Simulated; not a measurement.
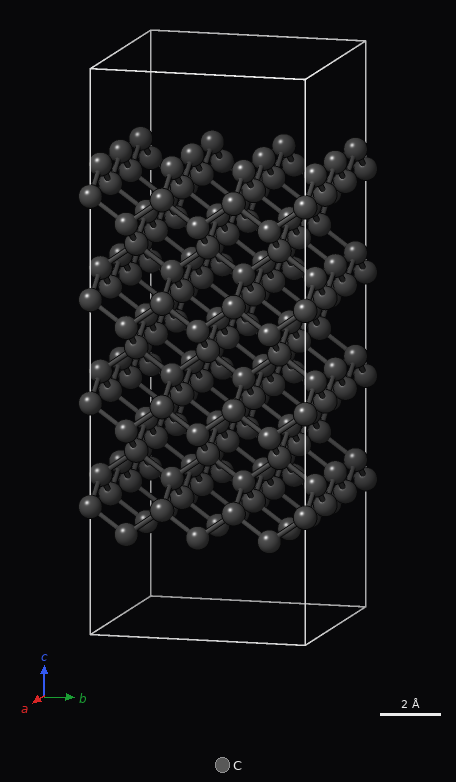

Fig. 1: The starting structure (ball-and-stick view of the 3 × 3 repeat of the cell, with the vacuum cut short, seen slightly off an axis). An atom can appear more than once, as a periodic image. Near neighbours in the periodic cell (some may lie outside the picture): C has 2 C at 1.54 Å; C has 4 C at 1.54 Å.

# Run report: C, geometry relaxation (part 1 of 2)

System: C (slab, 15 atoms in the cell).
Method: DFT PBEsol, scalar-relativistic, plane waves, PAW, no spin polarisation.

The structure derives from an entry of the Crystallography Open Database. It belongs to a series of runs on one base structure; here: (1 0 0) slab, atoms relaxed.

**The input**
```yaml
crystal:
  lattice:
    - [2.5129226041, 0.0, 0.0]
    - [0.0, 2.5129226041, 0.0]
    - [0.0, 0.0, 27.4383322977]
  atoms:
    - { symbol: C, position: [0.0, 0.5, 0.2733402278] }
    - { symbol: C, position: [0.0, 0.0, 0.3057201952] }
    - { symbol: C, position: [0.5, 0.0, 0.3381001627] }
    - { symbol: C, position: [0.5, 0.5, 0.3704801302] }
    - { symbol: C, position: [0.0, 0.5, 0.4028600976] }
    - { symbol: C, position: [0.0, 0.0, 0.4352400651] }
    - { symbol: C, position: [0.5, 0.0, 0.4676200325] }
    - { symbol: C, position: [0.5, 0.5, 0.5] }
    - { symbol: C, position: [0.0, 0.5, 0.5323799675] }
    - { symbol: C, position: [0.0, 0.0, 0.5647599349] }
    - { symbol: C, position: [0.5, 0.0, 0.5971399024] }
    - { symbol: C, position: [0.5, 0.5, 0.6295198698] }
    - { symbol: C, position: [0.0, 0.5, 0.6618998373] }
    - { symbol: C, position: [0.0, 0.0, 0.6942798048] }
    - { symbol: C, position: [0.5, 0.0, 0.7266597722] }
basis:
  ecutwfc: 420
kpoints:
  mp_grid: { grid: [11, 11, 1] }
hamiltonian:
  xc: pbesol
scf:
  occupations: { method: gaussian, width: 0.05 }
output:
  forces: true
  eigenvalues: true
  write_density: true
  write_potential: true
  elf: true
  volumetric_format: npy
relax:
  adjacent_minimum: "off"
  f_tol: 0.02
  max_steps: 60
efield:
  axis: 3
  dipole_correction: true
  ramp_width: 0.04
```

Command:
```bash
dft run input.yaml --threads 2 --pin off --max-ram 5120MiB --backend cpu --events-out ev --progress --plain --runs-dir out
```

**What the program printed**
```
Engine: dft, x86_64-unknown-linux-gnu
Pseudopotentials: kind: paw
Pseudopotential: C, paw, valence charge 4, recommended cutoff 420 eV (normal), C.paw
Functional definition: PBEsol
  exchange = pbesol_x
  correlation = pbesol_c
Crystal: 15 atoms, lattice volume = 173.267 Å³
Basis set: ecut = 420 eV, 3371 PW (Γ), exchange–correlation on 36×36×384 points (8 copies of the dense FFT grid, shifted against one another)
Bands: 45, of which v1, the nominal top of the filled ones, is band 30 counted from 1 (29 counted from 0)
Symmetry: 4 space group operations
k-points: 36 of 121
Non-local potential: C, projectors of the file, l = 0: 2, l = 1: 2, l = 2: 1
PAW form: soft (Blöchl's): semilocal exchange-correlation on the pseudo side does not see the compensation charge
PAW frozen core: C, regenerated for the run's functional, and the local potential with it (the file was generated under x = pbe(κ = 0.804, μ = 0.2195149727645171), c = pbe(β = 0.06672455060314922))
PAW one-centre angular grid: C, 110 points (default); XC on 64 Gauss nodes
Initial density: superposition of atomic densities (neutral atoms: chi_scale 0, normalization atom), corrected by the library's trained network
Initial wavefunctions: pseudopotential atomic-orbital guess
Functional: x = pbesol(κ = 0.804, μ = 0.12345679012345678), c = pbesol(β = 0.046)
SCF iter   1: F=—  HF=-3692.794199 eV  |F-HF|=—  |Δ(HF+E_count)|=         —  Δρ=7.60e-3  dr2=6.71e-1  ethr=1.77e-3  p=0.000 e·Å  D=1.89e-13 V/Å  ΔV_dip=-0.00 eV  dr2_dipole=1.48e-7  V_vac-E_F(+/−)=7.17/7.17 eV  ⟨swp⟩=10.4  Hψ=10522  notcnv=0  defer=149
efield: sawtooth ramp at fractional position 0.9800 (placed from the atoms, in the widest stretch of the axis that holds none; the zero of the levels goes with the place), width 0.0400; the density the first Hamiltonian is built on has a dipole p = 0.000 e·Å; the dipole correction subtracts the counter field D = 1.89e-13 V/Å, which shifts the + side's vacuum level by -0.00 eV against the − side's; the planar-averaged density in the ramp window peaks in size at 1.9e-5 e/Å³
preconditioner: auto → LDOS  [metal: Δε(μ)=0.013 eV  Ē_g=15.841 eV  σ=0.050 eV  W_gap=0.15  n_scr=18 (ndim 8)  ℏωp=21.9 eV  f_vac=0.442  D(μ)=2.30/eV (n_scr^D=12)  β→1.0]
SCF iter   2: F=—  HF=-3692.734620 eV  |F-HF|=—  |Δ(HF+E_count)|=   5.96e-2  Δρ=3.01e-3  dr2=5.97e-2  ethr=1.12e-3  p=-0.000 e·Å  D=-7.65e-6 V/Å  ΔV_dip=0.00 eV  dr2_dipole=1.32e-8  V_vac-E_F(+/−)=7.30/7.30 eV  ⟨swp⟩=2.2  Hψ=2237  notcnv=0  defer=322
SCF iter   3: F=—  HF=-3692.728947 eV  |F-HF|=—  |Δ(HF+E_count)|=   5.67e-3  Δρ=1.57e-3  dr2=1.44e-2  ethr=9.95e-5  p=0.000 e·Å  D=8.30e-6 V/Å  ΔV_dip=-0.00 eV  dr2_dipole=3.84e-7  V_vac-E_F(+/−)=7.48/7.48 eV  ⟨swp⟩=2.9  Hψ=2717  notcnv=0  defer=322
SCF iter   4: F=—  HF=-3692.726646 eV  |F-HF|=—  |Δ(HF+E_count)|=   2.30e-3  Δρ=4.83e-4  dr2=1.26e-3  ethr=2.40e-5  p=0.000 e·Å  D=4.29e-6 V/Å  ΔV_dip=-0.00 eV  dr2_dipole=1.10e-8  V_vac-E_F(+/−)=7.50/7.50 eV  ⟨swp⟩=2.1  Hψ=2190  notcnv=0  defer=322
SCF iter   5: F=—  HF=-3692.726394 eV  |F-HF|=—  |Δ(HF+E_count)|=   2.52e-4  Δρ=9.75e-5  dr2=4.44e-5  ethr=2.10e-6  p=0.000 e·Å  D=3.12e-6 V/Å  ΔV_dip=-0.00 eV  dr2_dipole=1.41e-10  V_vac-E_F(+/−)=7.53/7.53 eV  ⟨swp⟩=2.4  Hψ=2779  notcnv=0  defer=322
iter 6 did not close the SCF: its close was put off until two iterations running show no level that it waits for move by more than its bar (scf_convergence_deferred on its scf_iter line)
SCF iter   6: F=-3692.726391 eV  HF=-3692.726392 eV  |F-HF|=7.43e-7  |Δ(HF+E_count)|=   1.94e-6  Δρ=4.16e-5  dr2=4.55e-6  ethr=1.67e-8  p=0.000 e·Å  D=2.28e-6 V/Å  ΔV_dip=-0.00 eV  dr2_dipole=1.37e-11  V_vac-E_F(+/−)=7.53/7.53 eV  ⟨swp⟩=29.1  Hψ=22396  notcnv=0
iter 7 did not close the SCF: its close was put off until two iterations running show no level that it waits for move by more than its bar (scf_convergence_deferred on its scf_iter line)
SCF iter   7: F=-3692.726392 eV  HF=-3692.726392 eV  |F-HF|=4.79e-8  |Δ(HF+E_count)|=   5.65e-7  Δρ=1.64e-5  dr2=8.59e-7  ethr=7.58e-9  p=0.000 e·Å  D=1.21e-6 V/Å  ΔV_dip=-0.00 eV  dr2_dipole=1.74e-10  V_vac-E_F(+/−)=7.54/7.54 eV  ⟨swp⟩=16.0  Hψ=15376  notcnv=0
SCF iter   8: F=-3692.726393 eV  HF=-3692.726392 eV  |F-HF|=8.98e-8  |Δ(HF+E_count)|=   1.67e-7  Δρ=7.33e-6  dr2=1.58e-7  ethr=1.43e-9  p=0.000 e·Å  D=4.32e-7 V/Å  ΔV_dip=-0.00 eV  dr2_dipole=5.19e-11  V_vac-E_F(+/−)=7.54/7.54 eV  ⟨swp⟩=13.2  Hψ=14238  notcnv=0
SCF 1 converged in 8 iterations: F = -3692.726393 eV  dr2 = 1.58e-7
  greatest PAW one-centre occupation: 0.656 electrons in one spin orbital (limit 2), on the C atom at site 14 (counted from 0), in its partial waves of l = 0
relax step   1: F+E_penalty+E_count = -3692.72639256 eV  Δ(F+E_penalty+E_count) = +0.000e0 eV  max|allowed force component| = 2.409e0 eV/Å  Δτ_max = 0.0000 Å  (8 SCF iters, dr2 threshold 1.00e-5 eV, accepted)
Initial density: handed on by an earlier stage of this run
Initial wavefunctions: those handed on with the density
iter 1 solved again at ethr=3.86e-5 eV; its pass at ethr=3.10e-3 eV (dr2=2.32e-2 eV) is discarded
SCF iter   1: F=—  HF=-3692.926209 eV  |F-HF|=—  |Δ(HF+E_count)|=         —  Δρ=4.07e-3  dr2=2.25e-2  ethr=3.86e-5  p=0.000 e·Å  D=4.32e-7 V/Å  ΔV_dip=-0.00 eV  dr2_dipole=6.10e-14  V_vac-E_F(+/−)=7.45/7.45 eV  ⟨swp⟩=2.1  Hψ=6076  notcnv=0  defer=317
efield: sawtooth ramp at fractional position 0.9800 (handed on by an earlier solve), width 0.0400; the density the first Hamiltonian is built on has a dipole p = 0.000 e·Å; the dipole correction subtracts the counter field D = 4.32e-7 V/Å, which shifts the + side's vacuum level by -0.00 eV against the − side's; the planar-averaged density in the ramp window peaks in size at 7.9e-7 e/Å³
preconditioner: auto → LDOS  [insulator: Δε(μ)=0.103 eV  Ē_g=16.002 eV  σ=0.050 eV  W_gap=0.72  n_scr=18 (ndim 8)  ℏωp=21.9 eV  f_vac=0.445  D(μ)=1.60/eV (n_scr^D=10)  ε∞_Penn≈2.9  β→1.0]
SCF iter   2: F=—  HF=-3692.921866 eV  |F-HF|=—  |Δ(HF+E_count)|=   4.34e-3  Δρ=1.40e-3  dr2=2.75e-3  ethr=3.75e-5  p=0.000 e·Å  D=8.21e-7 V/Å  ΔV_dip=-0.00 eV  dr2_dipole=2.03e-11  V_vac-E_F(+/−)=7.40/7.40 eV  ⟨swp⟩=2.1  Hψ=2363  notcnv=0  defer=317
SCF iter   3: F=—  HF=-3692.921408 eV  |F-HF|=—  |Δ(HF+E_count)|=   4.58e-4  Δρ=4.22e-4  dr2=5.78e-4  ethr=4.59e-6  p=0.000 e·Å  D=6.20e-7 V/Å  ΔV_dip=-0.00 eV  dr2_dipole=8.71e-12  V_vac-E_F(+/−)=7.41/7.41 eV  ⟨swp⟩=2.2  Hψ=2326  notcnv=0  defer=317
SCF iter   4: F=—  HF=-3692.921283 eV  |F-HF|=—  |Δ(HF+E_count)|=   1.24e-4  Δρ=1.20e-4  dr2=4.56e-5  ethr=9.63e-7  p=0.000 e·Å  D=3.84e-7 V/Å  ΔV_dip=-0.00 eV  dr2_dipole=1.30e-11  V_vac-E_F(+/−)=7.40/7.40 eV  ⟨swp⟩=2.1  Hψ=2393  notcnv=0  defer=317
SCF iter   5: F=-3692.921270 eV  HF=-3692.921278 eV  |F-HF|=7.76e-6  |Δ(HF+E_count)|=   5.77e-6  Δρ=4.95e-5  dr2=9.86e-6  ethr=7.61e-8  p=0.000 e·Å  D=1.97e-7 V/Å  ΔV_dip=-0.00 eV  dr2_dipole=2.82e-13  V_vac-E_F(+/−)=7.40/7.40 eV  ⟨swp⟩=27.2  Hψ=21347  notcnv=0
SCF 2 converged in 5 iterations: F = -3692.921270 eV  dr2 = 9.86e-6
  Residual-converged pass: ⟨swp⟩=1.0  Hψ=1765  notcnv=0  max |occ|·‖R‖ = 7.0e-9 eV (tolerance 1.0e-8 eV)  dr2=9.86e-6  dr2_onsite=6.54e-8  max |Δocc| = 1.3e-10
  greatest PAW one-centre occupation: 0.659 electrons in one spin orbital (limit 2), on the C atom at site 14 (counted from 0), in its partial waves of l = 0
relax step   2: F+E_penalty+E_count = -3692.92126975 eV  Δ(F+E_penalty+E_count) = -1.949e-1 eV  max|allowed force component| = 1.307e0 eV/Å  Δτ_max = 0.0547 Å  (5 SCF iters, dr2 threshold 1.00e-4 eV, accepted)
SCF iter   1: F=—  HF=-3692.978924 eV  |F-HF|=—  |Δ(HF+E_count)|=         —  Δρ=3.50e-3  dr2=2.64e-2  ethr=1.25e-4  p=0.000 e·Å  D=1.97e-7 V/Å  ΔV_dip=-0.00 eV  dr2_dipole=2.40e-16  V_vac-E_F(+/−)=7.33/7.33 eV  ⟨swp⟩=4.2  Hψ=4586  notcnv=0  defer=316
efield: sawtooth ramp at fractional position 0.9800 (handed on by an earlier solve), width 0.0400; the density the first Hamiltonian is built on has a dipole p = 0.000 e·Å; the dipole correction subtracts the counter field D = 1.97e-7 V/Å, which shifts the + side's vacuum level by -0.00 eV against the − side's; the planar-averaged density in the ramp window peaks in size at 6.3e-7 e/Å³
preconditioner: auto → LDOS  [insulator: Δε(μ)=0.081 eV  Ē_g=16.021 eV  σ=0.050 eV  W_gap=0.72  n_scr=18 (ndim 8)  ℏωp=21.9 eV  f_vac=0.446  D(μ)=2.06/eV (n_scr^D=12)  ε∞_Penn≈2.9  β→1.0]
SCF iter   2: F=—  HF=-3692.973910 eV  |F-HF|=—  |Δ(HF+E_count)|=   5.01e-3  Δρ=1.65e-3  dr2=3.63e-3  ethr=4.41e-5  p=-0.000 e·Å  D=-5.92e-7 V/Å  ΔV_dip=0.00 eV  dr2_dipole=5.69e-10  V_vac-E_F(+/−)=7.28/7.28 eV  ⟨swp⟩=2.1  Hψ=2972  notcnv=0  defer=316
SCF iter   3: F=—  HF=-3692.973106 eV  |F-HF|=—  |Δ(HF+E_count)|=   8.05e-4  Δρ=4.50e-4  dr2=8.17e-4  ethr=6.05e-6  p=0.000 e·Å  D=3.85e-7 V/Å  ΔV_dip=-0.00 eV  dr2_dipole=3.18e-10  V_vac-E_F(+/−)=7.29/7.29 eV  ⟨swp⟩=2.6  Hψ=2567  notcnv=0  defer=316
SCF iter   4: F=—  HF=-3692.972993 eV  |F-HF|=—  |Δ(HF+E_count)|=   1.13e-4  Δρ=1.75e-4  dr2=1.39e-4  ethr=1.36e-6  p=0.000 e·Å  D=5.12e-7 V/Å  ΔV_dip=-0.00 eV  dr2_dipole=3.46e-11  V_vac-E_F(+/−)=7.29/7.29 eV  ⟨swp⟩=2.4  Hψ=2419  notcnv=0  defer=316
SCF iter   5: F=-3692.972966 eV  HF=-3692.972979 eV  |F-HF|=1.32e-5  |Δ(HF+E_count)|=   1.42e-5  Δρ=6.78e-5  dr2=1.78e-5  ethr=1.67e-7  p=0.000 e·Å  D=4.97e-7 V/Å  ΔV_dip=-0.00 eV  dr2_dipole=1.73e-10  V_vac-E_F(+/−)=7.28/7.28 eV  ⟨swp⟩=24.9  Hψ=21126  notcnv=0
SCF 3 converged in 5 iterations: F = -3692.972966 eV  dr2 = 1.78e-5
  greatest PAW one-centre occupation: 0.660 electrons in one spin orbital (limit 2), on the C atom at site 14 (counted from 0), in its partial waves of l = 0
relax step   3: F+E_penalty+E_count = -3692.97296591 eV  Δ(F+E_penalty+E_count) = -5.170e-2 eV  max|allowed force component| = 1.065e-1 eV/Å  Δτ_max = 0.0242 Å  (5 SCF iters, dr2 threshold 1.00e-4 eV, accepted)
SCF iter   1: F=—  HF=-3692.973345 eV  |F-HF|=—  |Δ(HF+E_count)|=         —  Δρ=5.39e-4  dr2=2.83e-4  ethr=1.46e-5  p=0.000 e·Å  D=4.97e-7 V/Å  ΔV_dip=-0.00 eV  dr2_dipole=2.81e-10  V_vac-E_F(+/−)=7.28/7.28 eV  ⟨swp⟩=2.4  Hψ=3262  notcnv=0  defer=275
efield: sawtooth ramp at fractional position 0.9800 (handed on by an earlier solve), width 0.0400; the density the first Hamiltonian is built on has a dipole p = 0.000 e·Å; the dipole correction subtracts the counter field D = 4.97e-7 V/Å, which shifts the + side's vacuum level by -0.00 eV against the − side's; the planar-averaged density in the ramp window peaks in size at 9.0e-7 e/Å³
preconditioner: auto → LDOS  [insulator: Δε(μ)=0.093 eV  Ē_g=16.023 eV  σ=0.050 eV  W_gap=0.76  n_scr=18 (ndim 8)  ℏωp=21.9 eV  f_vac=0.446  D(μ)=1.85/eV (n_scr^D=12)  ε∞_Penn≈2.9  β→1.0]
SCF iter   2: F=—  HF=-3692.973284 eV  |F-HF|=—  |Δ(HF+E_count)|=   6.13e-5  Δρ=2.06e-4  dr2=1.10e-4  ethr=4.71e-7  p=0.000 e·Å  D=2.95e-7 V/Å  ΔV_dip=-0.00 eV  dr2_dipole=2.21e-10  V_vac-E_F(+/−)=7.28/7.28 eV  ⟨swp⟩=3.5  Hψ=3962  notcnv=0  defer=280
SCF iter   3: F=—  HF=-3692.973257 eV  |F-HF|=—  |Δ(HF+E_count)|=   2.76e-5  Δρ=5.66e-5  dr2=7.27e-6  ethr=1.84e-7  p=0.000 e·Å  D=2.46e-7 V/Å  ΔV_dip=-0.00 eV  dr2_dipole=6.01e-13  V_vac-E_F(+/−)=7.28/7.28 eV  ⟨swp⟩=2.0  Hψ=2244  notcnv=0  defer=280
SCF iter   4: F=—  HF=-3692.973255 eV  |F-HF|=—  |Δ(HF+E_count)|=   1.45e-6  Δρ=1.71e-5  dr2=9.04e-7  ethr=1.21e-8  p=0.000 e·Å  D=1.53e-7 V/Å  ΔV_dip=-0.00 eV  dr2_dipole=8.81e-16  V_vac-E_F(+/−)=7.28/7.28 eV  ⟨swp⟩=2.3  Hψ=2540  notcnv=0  defer=280
SCF iter   5: F=-3692.973255 eV  HF=-3692.973255 eV  |F-HF|=1.80e-9  |Δ(HF+E_count)|=   1.19e-7  Δρ=4.09e-6  dr2=1.13e-7  ethr=1.18e-9  p=0.000 e·Å  D=9.05e-8 V/Å  ΔV_dip=-0.00 eV  dr2_dipole=4.46e-14  V_vac-E_F(+/−)=7.28/7.28 eV  ⟨swp⟩=20.9  Hψ=16434  notcnv=0
SCF 4 converged in 5 iterations: F = -3692.973255 eV  dr2 = 1.13e-7
  greatest PAW one-centre occupation: 0.660 electrons in one spin orbital (limit 2), on the C atom at site 0 (counted from 0), in its partial waves of l = 0
relax step   4: F+E_penalty+E_count = -3692.97325498 eV  Δ(F+E_penalty+E_count) = -2.891e-4 eV  max|allowed force component| = 5.308e-2 eV/Å  Δτ_max = 0.0033 Å  (5 SCF iters, dr2 threshold 7.09e-7 eV, accepted)
SCF iter   1: F=—  HF=-3692.973355 eV  |F-HF|=—  |Δ(HF+E_count)|=         —  Δρ=1.52e-4  dr2=2.62e-5  ethr=3.61e-7  p=0.000 e·Å  D=9.05e-8 V/Å  ΔV_dip=-0.00 eV  dr2_dipole=3.61e-13  V_vac-E_F(+/−)=7.28/7.28 eV  ⟨swp⟩=2.0  Hψ=3237  notcnv=0
efield: sawtooth ramp at fractional position 0.9800 (handed on by an earlier solve), width 0.0400; the density the first Hamiltonian is built on has a dipole p = 0.000 e·Å; the dipole correction subtracts the counter field D = 9.05e-8 V/Å, which shifts the + side's vacuum level by -0.00 eV against the − side's; the planar-averaged density in the ramp window peaks in size at 5.7e-7 e/Å³
preconditioner: auto → LDOS  [insulator: Δε(μ)=0.093 eV  Ē_g=16.022 eV  σ=0.050 eV  W_gap=0.77  n_scr=18 (ndim 8)  ℏωp=21.9 eV  f_vac=0.446  D(μ)=1.86/eV (n_scr^D=12)  ε∞_Penn≈2.9  β→1.0]
SCF iter   2: F=—  HF=-3692.973335 eV  |F-HF|=—  |Δ(HF+E_count)|=   1.95e-5  Δρ=5.96e-5  dr2=9.02e-6  ethr=4.36e-8  p=0.000 e·Å  D=6.88e-8 V/Å  ΔV_dip=-0.00 eV  dr2_dipole=1.50e-12  V_vac-E_F(+/−)=7.28/7.28 eV  ⟨swp⟩=3.1  Hψ=3928  notcnv=0
SCF iter   3: F=—  HF=-3692.973333 eV  |F-HF|=—  |Δ(HF+E_count)|=   2.05e-6  Δρ=1.17e-5  dr2=2.58e-7  ethr=1.50e-8  p=0.000 e·Å  D=5.64e-8 V/Å  ΔV_dip=-0.00 eV  dr2_dipole=6.45e-13  V_vac-E_F(+/−)=7.28/7.28 eV  ⟨swp⟩=2.0  Hψ=2247  notcnv=0
SCF iter   4: F=-3692.973333 eV  HF=-3692.973333 eV  |F-HF|=2.33e-9  |Δ(HF+E_count)|=   5.33e-8  Δρ=2.59e-6  dr2=1.14e-8  ethr=1.67e-10  p=0.000 e·Å  D=3.89e-8 V/Å  ΔV_dip=-0.00 eV  dr2_dipole=2.55e-13  V_vac-E_F(+/−)=7.28/7.28 eV  ⟨swp⟩=18.2  Hψ=15433  notcnv=0
SCF 5 converged in 4 iterations: F = -3692.973333 eV  dr2 = 1.14e-8
relax step   5: F+E_penalty+E_count = -3692.97333315 eV  Δ(F+E_penalty+E_count) = -7.818e-5 eV  max|allowed force component| = 1.015e-3 eV/Å  Δτ_max = 0.0009 Å  (4 SCF iters, accepted)
```

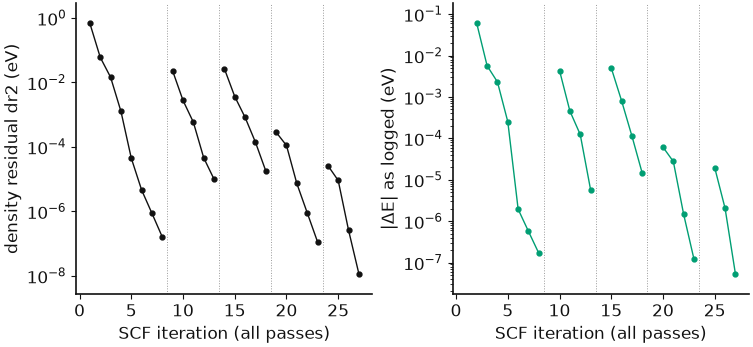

Fig. 2: Convergence of the self-consistent field: density residual dr2 and size of the energy change against the SCF iteration. The dotted lines part the SCF passes of the relaxation: geometry steps, rejected trials and re-solves on a re-selected basis. The 5 passes take 4 to 8 iterations each, 27 in all.

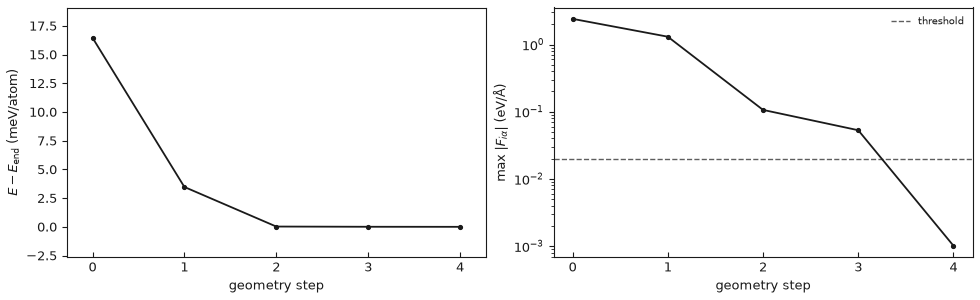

Fig. 3: Progress of the relaxation, step by step (the first geometry is step 0 here and step 1 in the log).

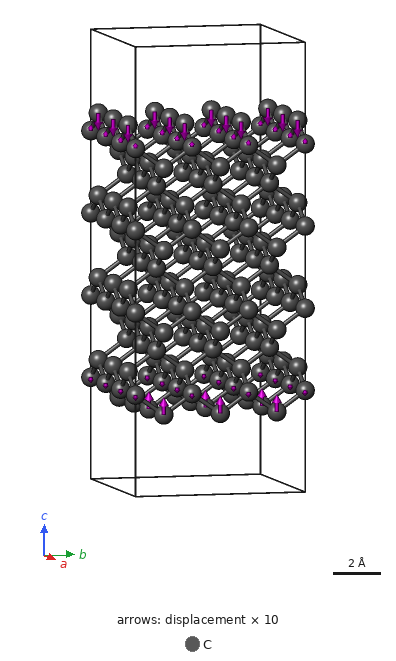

Fig. 4: The starting structure with the displacements as pink arrows, magnified 10 times (ball-and-stick view of the 3 × 3 repeat of the cell, with the vacuum cut short, seen slightly off an axis). The largest moves, 0.077 Å, are those of C1 and C15. The cell doesn't change. Among the contacts that change: C14–C15 1.539 → 1.482 Å, C13–C14 1.539 → 1.559 Å, C12–C13 1.539 → 1.533 Å. Among the angles that change: C1–C2–C1 109.5° → 116.0°, C2–C3–C2 109.5° → 107.4°. The energy falls by 16.5 meV per atom in 4 geometry steps. The largest force component goes from 2.4 to 0.001 eV/Å. (Atoms are counted from 1 in the order of the input.)

Run time: the PBEsol relaxation behind this (15 atoms in its input) needed 50 s (wall time) on 2 threads of Intel Xeon 6975P-C (Granite Rapids), with a peak memory of 0.56 GiB. The host was shared, and the program was a development build.
